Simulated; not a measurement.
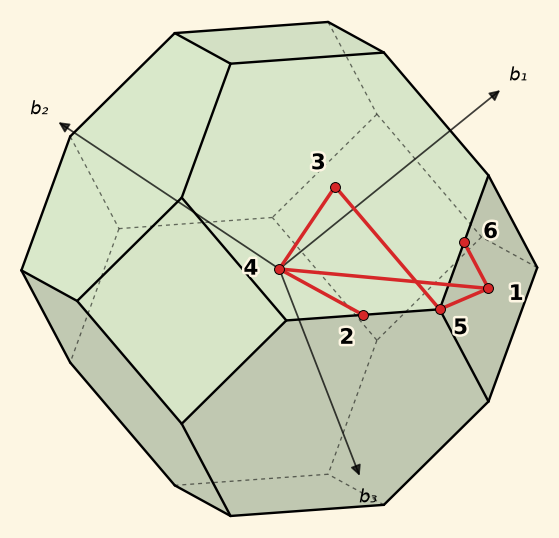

Crystal: InP, the geometry relaxed with DFT PBEsol, scalar-relativistic, plane waves, PAW. The first Brillouin zone of a face-centred cubic lattice (cF; extended symbol cF2) is drawn with its special points numbered. The drawing is computed from the coordinates (standard cell, symmetry found to 0.002 Å).

a = 5.878 Å, b = 5.878 Å, c = 5.878 Å, α = 90.00°, β = 90.00°, γ = 90.00°.

Labels and path follow the convention of Hinuma et al. (2017), as computed by seekpath; the arrows show the directions of the reciprocal primitive vectors b₁, b₂, b₃, in which coordinates are given.

Give the label and coordinates of each numbered point.

| no. | label | coordinates |
| --- | --- | --- |
| 1 | X | (1/2, 0, 1/2) |
| 2 | K | (3/8, 3/8, 3/4) |
| 3 | L | (1/2, 1/2, 1/2) |
| 4 | Γ | (0, 0, 0) |
| 5 | W | (1/2, 1/4, 3/4) |
| 6 | U | (5/8, 1/4, 5/8) |

Timing: a run of the PBEsol cell relaxation behind this (2 atoms in its input) took 15 s (wall time) on one thread of Arm Neoverse N1, with a peak memory of 0.41 GiB. The host was shared, and the program was a development build.
